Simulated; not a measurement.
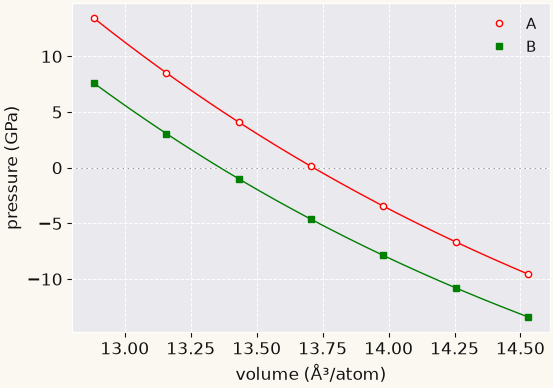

The figure shows the pressure against volume, with one curve for each functional, for Al₂Ru (space group I4/mmm). The labels are replaced by letters. In alphabetical order the cases are: LDA; r2SCAN.

How it was computed, with an electronic-structure code: plane-wave DFT, no spin polarisation; energies at scaled volumes of the given cell, shape and fractions fixed, counted from the fit's minimum, third-order Birch-Murnaghan fit. All runs: no spin polarisation.

k mesh 12×12×12; occupations Fermi–Dirac; smearing width 0.05 eV; potentials built-in PAW.

> Which letter stands for which functional?

A: r2SCAN; B: LDA.

Limits of the calculation: the atomic fractions, and in a volume scan the shape, are frozen while scaling, which makes layered, chain and framework solids too stiff.

Cost: 16 timed runs behind this (inputs of 3 atoms) took 2 to 44 s of wall time each (median 5.8 s), on 2 threads of Arm Neoverse V2. The hosts were shared with other jobs. The program was a development build.
